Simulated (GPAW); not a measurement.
# CaSi2 (P6/mmm) in GPAW: convergence with plane-wave cutoff (eV)

Aim: find how far plane-wave cutoff (eV) must go before the results for CaSi2 settle, at PBE. This setting moves, with any that are tied to it; all else stays.

Program: GPAW 26.7.0. These are calculated values, not measurements. Logs are shortened: lines on timing, memory, paths and dates and some standing lists are left out, and cuts for length are marked. The log counts tension as positive stress, the text compression.

## 1. The crystal as given

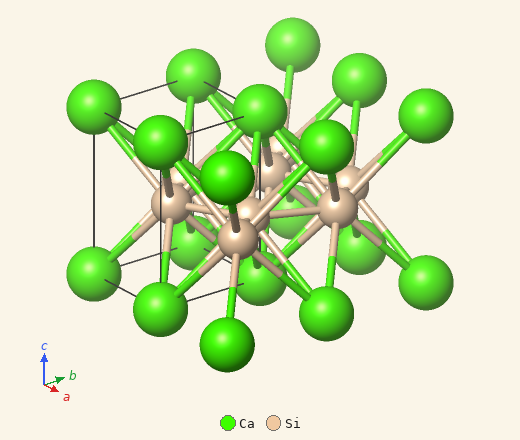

The structure, seen slightly off an axis (calcium green, silicon light orange).

Measurements of this composition are mostly on another form, of space group No. 166.

## 2. With plane-wave cutoff (eV) 200

run.py reads:

```python
from ase import Atoms
from ase.dft.bandgap import bandgap
from ase.io import write
from ase.units import GPa
from gpaw import GPAW, PW

atoms = Atoms(['Ca', 'Si', 'Si'],
              cell=[[4.1027082805, 0.0, 0.0],
                    [-2.0513541402, 3.5530495952, 0.0],
                    [0.0, 0.0, 4.21125]],
              scaled_positions=[[0.0, 0.0, 0.0],
                                [0.6666666667, 0.3333333333, 0.5],
                                [0.3333333333, 0.6666666667, 0.5]],
              pbc=True)

calc = GPAW(mode=PW(200),
            xc='PBE',
            kpts={'size': (6, 6, 5), 'gamma': True},
            occupations={'name': 'fermi-dirac', 'width': 0.05},
            nbands=19,
            convergence={'density': 1e-05, 'energy': 1e-05},
            maxiter=100,
            txt='gpaw.txt')
atoms.calc = calc
energy = atoms.get_potential_energy()
forces = atoms.get_forces()
stress = atoms.get_stress()
calc.write('gs.gpw')
write('result.traj', atoms)
print(f'Energy: {energy:.6f} eV')
print('Forces (eV/A):')
print(forces.round(4))
print('Stress (GPa):', (stress / GPa).round(3))
print('Fermi level:', round(calc.get_fermi_level(), 4), 'eV')
print(f'Gap: {bandgap(calc)[0]:.4f} eV, direct: {bandgap(calc, direct=True)[0]:.4f} eV')
```

Potentials or basis: GPAW PAW data sets (gpaw-data 1.2.1), pw.

Command:

```sh
OMP_NUM_THREADS=1 python run.py
```

gpaw.txt:

```text
__  _  _
 | _ |_)|_||  |
 |__||  | ||/\| - 26.7.0

Input parameters:
  mode=PW(ecut=200.0),
  convergence={'density': 1e-05, 'energy': 1e-05},
  kpts=MonkhorstPack(size=(6, 6, 5), gamma=True),
  maxiter=100,
  nbands=19,
  occupations=Occupations(name='fermi-dirac', width=0.05),
  xc=XC(name='PBE')

Diagonalizing LCAO Hamiltonian
Converting LCAO to pw mode

         Si  Si

       Ca

Atoms  # Å, Bohr magnetons
|   | symbol |         x |        y |        z |    initial magnetic moments |
|---|--------|-----------|----------|----------|-----------------------------|
| 0 |     Ca |  0.000000 | 0.000000 | 0.000000 | ( 0.0000,  0.0000,  0.0000) |
| 1 |     Si |  2.051354 | 1.184350 | 2.105625 | ( 0.0000,  0.0000,  0.0000) |
| 2 |     Si | -0.000000 | 2.368700 | 2.105625 | ( 0.0000,  0.0000,  0.0000) |

Unit cell  # Å
| periodic |         x |        y |        z |  lengths |     angles |
|----------|-----------|----------|----------|----------|------------|
|      yes |  4.102708 | 0.000000 | 0.000000 | 4.102708 |  90.000000 |
|      yes | -2.051354 | 3.553050 | 0.000000 | 4.102708 |  90.000000 |
|      yes |  0.000000 | 0.000000 | 4.211250 | 4.211250 | 120.000000 |

Number of symmetries: 24
Symmetry operations  # r_c * U_cc + t_c -> r_c
|    | kind |            matrix            |
|----|------|------------------------------|
|  0 |  σ   |  1, 1, 0,  0,-1, 0,  0, 0, 1 |
|  1 |  C2  |  1, 1, 0,  0,-1, 0,  0, 0,-1 |
|  2 |  C6  |  1, 1, 0, -1, 0, 0,  0, 0, 1 |
|  3 |  S6  |  1, 1, 0, -1, 0, 0,  0, 0,-1 |
|  4 |  E   |  1, 0, 0,  0, 1, 0,  0, 0, 1 |
|  5 |  σ   |  1, 0, 0,  0, 1, 0,  0, 0,-1 |
|  6 |  σ   |  1, 0, 0, -1,-1, 0,  0, 0, 1 |
|  7 |  C2  |  1, 0, 0, -1,-1, 0,  0, 0,-1 |
|  8 |  σ   |  0, 1, 0,  1, 0, 0,  0, 0, 1 |
|  9 |  C2  |  0, 1, 0,  1, 0, 0,  0, 0,-1 |
| 10 |  C3  |  0, 1, 0, -1,-1, 0,  0, 0, 1 |
| 11 |  S3  |  0, 1, 0, -1,-1, 0,  0, 0,-1 |
| 12 |  C6  |  0,-1, 0,  1, 1, 0,  0, 0, 1 |
| 13 |  S6  |  0,-1, 0,  1, 1, 0,  0, 0,-1 |
| 14 |  σ   |  0,-1, 0, -1, 0, 0,  0, 0, 1 |
| 15 |  C2  |  0,-1, 0, -1, 0, 0,  0, 0,-1 |
| 16 |  σ   | -1, 0, 0,  1, 1, 0,  0, 0, 1 |
| 17 |  C2  | -1, 0, 0,  1, 1, 0,  0, 0,-1 |
| 18 |  C2  | -1, 0, 0,  0,-1, 0,  0, 0, 1 |
[... 100 lines left out ...]

Reference energy: -34283.557733  # eV

eigensolver:
  PPCG
  Converge bands: occupied
  niter=2

density mixing:
  MSR1-Mixer
  Pratt-step length: 0.05
  Maximum mixing coefficient: 0.75
  Old densities: 10
  SVD Regularization: 0.005
  Good broyden scale: 1.0
  Trust region scale: 1.0
  Backstep threshold: 4.0
  History deletion threshold: 6.0
  Fourier metric: weight=20.0, sigma=0.015

occupation numbers:
  Fermi-Dirac:
    width: 0.0500  # eV

poisson solver:
  ecut: 1600.0  # eV

xc functional:
  name: PBE with 2 nearest neighbor stencil

convergence criteria:
[... 6 lines left out ...]
|iter     | |      energy | eigst |  dens |
|---------|-|-------------|-------|-------|
|iter:   1| |  -12.974200 | +0.06 |       |
|iter:   2| |  -13.060588 | -1.45 | -1.27 |
|iter:   3| |  -13.089743 | -3.23 | -1.33 |
|iter:   4| |  -13.089294 | -3.30 | -1.53 |
|iter:   5| |  -13.076772 | -4.05 | -1.97 |
|iter:   6| |  -13.072716 | -4.34 | -2.25 |
|iter:   7| |  -13.072494 | -5.33 | -2.82 |
|iter:   8| |  -13.072489 | -6.86 | -3.63 |
|iter:   9| |  -13.072489c| -7.82c| -4.37 |
|iter:  10| |  -13.072489c| -8.74c| -5.14c|

Converged in 10 steps
Energy contributions relative to reference atoms: (reference = -34283.557733)

Energy contributions:
  Kinetic:          19.298440
  Coulomb:         -14.163609
  Zero:              0.330802
  External:          0.000000
  Xc:              -18.534580
  Entropy:          -0.007082
  Spinorbit:         0.000000
  ----------------------------
  Free energy:     -13.076030
  Extrapolated:    -13.072489

dipole moment: (-6.757834, -11.704912, -13.873240)  # |e|*Ang

Fermi level: 6.805
Eigenvalues  # (at kpt = [0.000, 0.000, 0.000])
| band index |      eig [eV] | occ [0-2] |
|------------|---------------|-----------|
|          0 |       -34.320 |     2.000 |
|        ... |               |           |
|          2 |       -15.268 |     2.000 |
|          3 |       -15.268 |     2.000 |
|          4 |        -4.927 |     2.000 |
|          5 |         4.010 |     2.000 |
|          6 |         4.010 |     2.000 |
|          7 |         4.298 |     2.000 |
[... 9 lines left out ...]
|         17 |        11.969 |     0.000 |
|         18 |        14.506 |     0.000 |

No gap
No difference between direct/indirect transitions

Forces  # eV/Ang
|        x |        y |       z |
|----------|----------|---------|
| -0.00000 |  0.00000 | 0.00000 |  # Ca   0
|  0.00000 |  0.00000 | 0.00000 |  # Si   1
| -0.00000 | -0.00000 | 0.00000 |  # Si   2

Stress tensor  # eV/Ang^3
|         x |         y |         z |
|-----------|-----------|-----------|
| -0.000715 |  0.000000 |  0.000000 |
|  0.000000 | -0.000715 |  0.000000 |
|  0.000000 |  0.000000 | -0.003234 |

# Writing to gs.gpw (mode='')
```

stdout:

```text
Energy: -13.072489 eV
Forces (eV/A):
[[-0.  0.  0.]
 [ 0.  0.  0.]
 [-0. -0.  0.]]
Stress (GPa): [-0.115 -0.115 -0.518  0.     0.     0.   ]
Fermi level: 6.8049 eV
Gap: 0.0000 eV, direct: 0.0000 eV
```

Run time: 4.7 s. Hardware: 1 thread of Arm Neoverse V1, shared host; peak memory 0.12 GiB.

What came out:

- Free energy: -13.0760 eV
- Pressure: 0.2 GPa
- Band gap on the k mesh: none (metal or under the smearing width)

## 3. With plane-wave cutoff (eV) 250

Changes to run.py since step 2:

```diff
@@ -15,3 +15,3 @@
 
-calc = GPAW(mode=PW(200),
+calc = GPAW(mode=PW(250),
             xc='PBE',
```

Potentials or basis: GPAW PAW data sets (gpaw-data 1.2.1), pw.

Command:

```sh
OMP_NUM_THREADS=1 python run.py
```

Run time: 5.9 s. Hardware: 1 thread of Arm Neoverse V1, shared host; peak memory 0.12 GiB.

What came out:

```yaml
Free_energy: -13.3303 eV
Pressure: -1.1 GPa
Band_gap_on_the_k_mesh: none (metal or under the smearing width)
```

## 4. With plane-wave cutoff (eV) 300

Changes to run.py since step 3:

```diff
@@ -15,3 +15,3 @@
 
-calc = GPAW(mode=PW(250),
+calc = GPAW(mode=PW(300),
             xc='PBE',
```

Command:

```sh
OMP_NUM_THREADS=1 python run.py
```

It took 9.1 s on 1 thread of Arm Neoverse V1, shared host; peak memory 0.13 GiB.

Results:

```yaml
Free_energy: -13.5695 eV
Pressure: -0.7 GPa
Band_gap_on_the_k_mesh: none (metal or under the smearing width)
```

## 5. With plane-wave cutoff (eV) 350

Changes to run.py since step 4:

```diff
@@ -15,3 +15,3 @@
 
-calc = GPAW(mode=PW(300),
+calc = GPAW(mode=PW(350),
             xc='PBE',
```

Command:

```sh
OMP_NUM_THREADS=1 python run.py
```

Run time: 9.2 s. Hardware: 1 thread of Arm Neoverse V1, shared host; peak memory 0.13 GiB.

What came out:

- Free energy: -13.7020 eV
- Pressure: 0.2 GPa
- Band gap on the k mesh: none (metal or under the smearing width)

## 6. With plane-wave cutoff (eV) 400

Changes to run.py since step 5:

```diff
@@ -15,3 +15,3 @@
 
-calc = GPAW(mode=PW(350),
+calc = GPAW(mode=PW(400),
             xc='PBE',
```

Potentials or basis: GPAW PAW data sets (gpaw-data 1.2.1), pw.

Command:

```sh
OMP_NUM_THREADS=1 python run.py
```

Wall time 8.7 s (1 thread of Arm Neoverse V1, shared host); peak memory 0.14 GiB.

What came out:

- Free energy: -13.7535 eV
- Pressure: 0.8 GPa
- Band gap on the k mesh: none (metal or under the smearing width)

## 7. With plane-wave cutoff (eV) 500

Changes to run.py since step 6:

```diff
@@ -15,3 +15,3 @@
 
-calc = GPAW(mode=PW(400),
+calc = GPAW(mode=PW(500),
             xc='PBE',
```

Command:

```sh
OMP_NUM_THREADS=1 python run.py
```

It took 16 s on 1 thread of Arm Neoverse V1, shared host; peak memory 0.15 GiB.

The run converged. Its results:

```
Free energy            : -13.7760 eV
Pressure               : 1.1 GPa
Band gap on the k mesh : none (metal or under the smearing width)
```

## 8. With plane-wave cutoff (eV) 600

Changes to run.py since step 7:

```diff
@@ -15,3 +15,3 @@
 
-calc = GPAW(mode=PW(500),
+calc = GPAW(mode=PW(600),
             xc='PBE',
```

Command:

```sh
OMP_NUM_THREADS=1 python run.py
```

It took 18 s on 1 thread of Arm Neoverse V1, shared host; peak memory 0.16 GiB.

It converged, with:

```
Free energy            : -13.7799 eV
Pressure               : 1.2 GPa
Band gap on the k mesh : none (metal or under the smearing width)
```

## 9. With plane-wave cutoff (eV) 800

Changes to run.py since step 8:

```diff
@@ -15,3 +15,3 @@
 
-calc = GPAW(mode=PW(600),
+calc = GPAW(mode=PW(800),
             xc='PBE',
```

Potentials or basis: GPAW PAW data sets (gpaw-data 1.2.1), pw.

Command:

```sh
OMP_NUM_THREADS=1 python run.py
```

It took 26 s on 1 thread of Arm Neoverse V1, shared host; peak memory 0.18 GiB.

It converged, with:

```
Free energy            : -13.7822 eV
Pressure               : 1.2 GPa
Band gap on the k mesh : none (metal or under the smearing width)
```

## 10. With plane-wave cutoff (eV) 1000

Changes to run.py since step 9:

```diff
@@ -15,3 +15,3 @@
 
-calc = GPAW(mode=PW(800),
+calc = GPAW(mode=PW(1000),
             xc='PBE',
```

Command:

```sh
OMP_NUM_THREADS=1 python run.py
```

Wall time 34 s (1 thread of Arm Neoverse V1, shared host); peak memory 0.21 GiB.

It converged, with:

```
Free energy            : -13.7824 eV
Pressure               : 1.2 GPa
Band gap on the k mesh : none (metal or under the smearing width)
```

## 11. Summary

```tsv
plane-wave cutoff (eV)	energy less the tightest run, at zero smearing (meV/atom)	pressure (GPa)	SCF cycles	CPU time (s)	peak memory (GiB)
200	235.40	0.25	10	4.7	0.12
250	150.70	-1.11	11	5.9	0.12
300	70.96	-0.72	11	9.1	0.13
350	26.80	0.20	11	9.2	0.13
400	9.64	0.79	11	8.7	0.14
500	2.14	1.14	11	16	0.15
600	0.82	1.18	12	18	0.16
800	0.07	1.20	12	26	0.18
1000	0.00	1.20	12	34	0.21
```

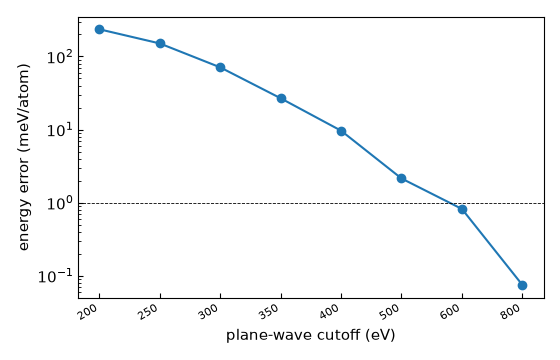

Size of the energy error against the tightest run, which is left out; errors under 0.01 meV/atom are drawn at 0.01, and the dashed line marks 1 meV/atom.

Against the tightest run, the energy stays within 1 meV/atom from 600 on; the pressure stays within 0.1 GPa from 500 on. The tightest run that finished is the yardstick and may itself not be fully converged.
